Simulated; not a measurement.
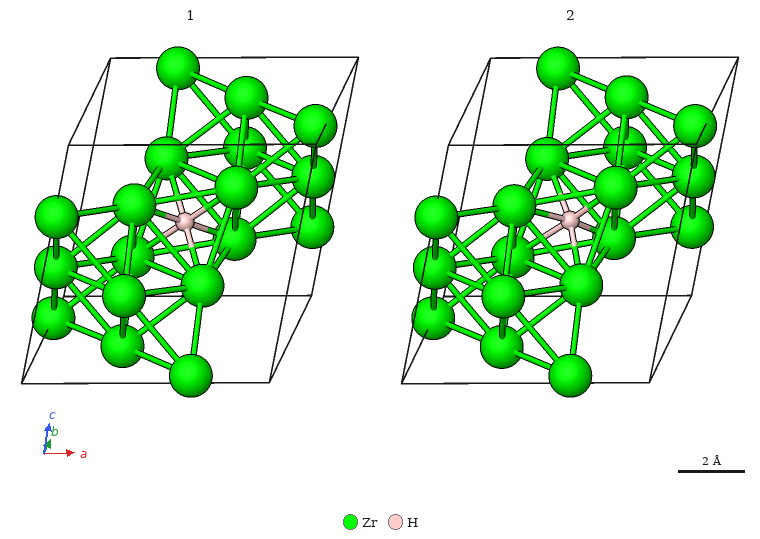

Two geometries of a defect cell of composition Zr$_{18}$H, drawn at one scale. One is the start of a relaxation, the other its converged end. Style: ball-and-stick. Shown: the cell of the calculation (origin shifted), from a free direction.

Computed with DFT PBE, scalar-relativistic, plane waves, PAW. (plane-wave cutoff 420 eV; k-point mesh 3 × 3 × 3; occupations gaussian; smearing width 0.1 eV; no spin polarisation; atoms relaxed in a fixed cell; force threshold 0.02 eV/Å; at most 60 steps)

Q: Which geometry has the lower energy?

A: Structure 1 is the relaxed one. Case: H interstitial, charge +0, atoms relaxed. After 2 accepted moves (4 points after the start) the energy has fallen by 67.1 meV per cell of the calculation. The largest force component goes from 0.38 to 0.017 eV/Å. The line search rejected the trial step at point 1 of the run, counted from 0. 1 step only repeated the SCF at the same geometry. The H atom moves most: 0.16 Å along [−3 0 −1]. Largest moves by element: H 0.16 Å, Zr 0.04 Å. The cell stays as it was. Near-neighbour distances that change, for instance: H–Zr 2.106 → 2.284 Å, H–Zr 2.438 → 2.318 Å, H–Zr 2.190 → 2.287 Å, H–Zr 2.363 → 2.297 Å. Bond angles that change, for instance: Zr–H–Zr 170.5° → 179.2°, Zr–H–Zr 171.5° → 179.3°, Zr–H–Zr 84.7° → 91.3°.

Limits of the set-up: the periodic images lie only 7.6 Å apart, so the values are limited by the cell's size.

Run time: the PBE relaxation behind this (19 atoms in its input) took 1.9 min of wall time on 4 threads of Intel Xeon Platinum 8488C (Sapphire Rapids), with a peak memory of 1.7 GiB. Command: `dft run input.yaml --threads 4 --pin off --max-ram 8192MiB --backend cpu --events-out ev --progress --plain --runs-dir out`. The host was shared, and the program was a development build.
